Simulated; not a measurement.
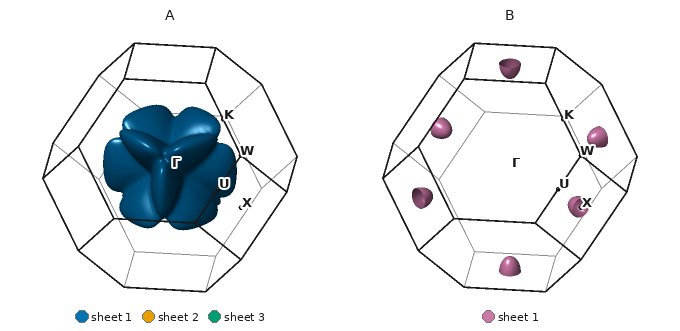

Constant-energy surfaces of MgTe in space group Fm-3m near its two band edges (0.30 eV into the valence band, 0.20 eV into the conduction band), in unknown order.

Method: DFT PBE, scalar-relativistic, plane waves, PAW; levels and slopes on a dense k mesh at the converged density. No spin polarisation. The levels come from a k mesh of 34×34×34 points. Cell and positions as given, without relaxation. The cell comes from a database of computed structures, not from a measurement.

Masses come from a second pass at points close to the extrema; at the energies drawn a band may no longer be parabolic.

Which panel shows the holes and which the electrons?

A shows the valence band (holes), B the conduction band (electrons).

Describe the extrema and the gap.

Valence band (extrema up to 0.30 eV from the edge): twelve equivalent maxima on the K–Γ line, principal masses 0.19, 0.68 and 7.24 mₑ. Band 13 forms the valence edge; band 12 begins 0.01 eV lower (at Γ) and band 11 begins 0.01 eV lower (at Γ). The surfaces also take in Γ, where this band lies 0.01 eV below its edge, so they needn't be separate pockets.
Conduction band (extrema up to 0.20 eV from the edge): three equivalent minima at X, principal masses 0.17, 0.17 and 0.45 mₑ. Band 14 forms the conduction edge.
The gap is indirect, 0.45 eV at this level of theory, which underestimates gaps and can reorder valleys that lie close.

Where one band's surface lies inside another's, the outer one hides all or part of it.

Spin-orbit coupling, left out here, can change the gap, its kind, the place of the band edges and the masses, since the compound holds Te.

The run (self-consistency and the dense mesh) took 45 s on 1 thread of Arm Neoverse V1, on a shared host, peak memory 0.71 GiB.
